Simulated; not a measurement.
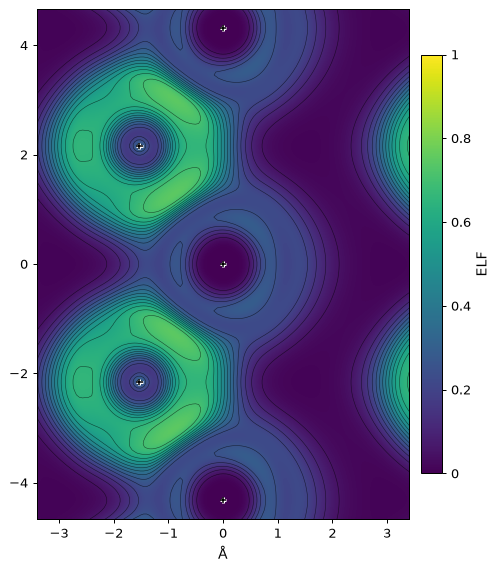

The ELF on a plane through atoms (crosses mark nuclei in the plane).

The calculation used DFT PBE+D3(BJ), scalar-relativistic, plane waves, PAW.

Candidates:
A. In₃As₃H₂ (slab), a = 8.64 Å, b = 6.11 Å, c = 21.75 Å, α = 90.00°, β = 90.00°, γ = 90.00°. Relaxed with some atoms or directions held in place (force components of up to 0.6 eV/Å remain).
B. InAs, a = 6.11 Å, b = 6.11 Å, c = 6.11 Å, α = 90.00°, β = 90.00°, γ = 90.00°. Space group F-43m.
C. SnO, a = 3.80 Å, b = 3.80 Å, c = 4.84 Å, α = 90.00°, β = 90.00°, γ = 90.00°. Space group P2₁/m; not relaxed (largest force 0.4 eV/Å); computed pressure about 2 GPa in this cell.

Q: Which candidate gave the map?

A: Candidate B: InAs on the (101) plane of the conventional cell, which holds In and As. In–As (2.65 Å): the ELF peaks at about 0.75 between the atoms.

Run times: 3 timed runs behind this (inputs of 2 to 16 atoms) took 4.5 s to 2.3 min of wall time each, on 2 to 8 threads of AMD EPYC 7R43 (Zen 3) or Intel Xeon 6975P-C (Granite Rapids). The hosts were shared, so the times are rough. The program was a development build.
